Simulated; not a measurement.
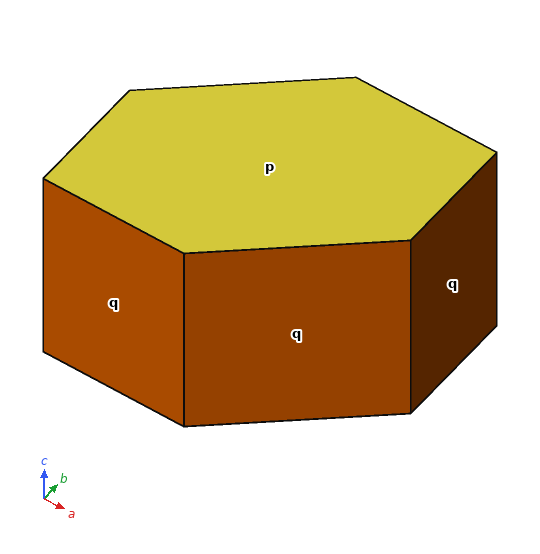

BFDH (Bravais–Friedel–Donnay–Harker) growth shape, computed from the cell and space group alone: each face lies at a distance from the centre proportional to 1/d(hkl), with d taken for the first order that the space group does not extinguish. It ignores bonding, solvent and kinetics. Faces of one form share a colour. Cell of PtS2: space group P-3m1 (No. 164), a = 3.577 Å, b = 3.577 Å, c = 6.458 Å, α = 90.00°, β = 90.00°, γ = 120.00°. Source: the end point of a relaxation with the program, DFT PBE, scalar-relativistic, plane waves, PAW. Forms under 0.4 % of the area are left out.

**Index the forms that can be seen.**

yellow (p): {001} (d = 6.46 Å, 51 % of the area); orange (q): {100} (d = 3.10 Å, 49 % of the area).

Time and hardware: the PBE cell relaxation behind this (3 atoms in its input) took 7.6 s (wall time) on one thread of Arm Neoverse V2. The host was shared, and the program was a development build.
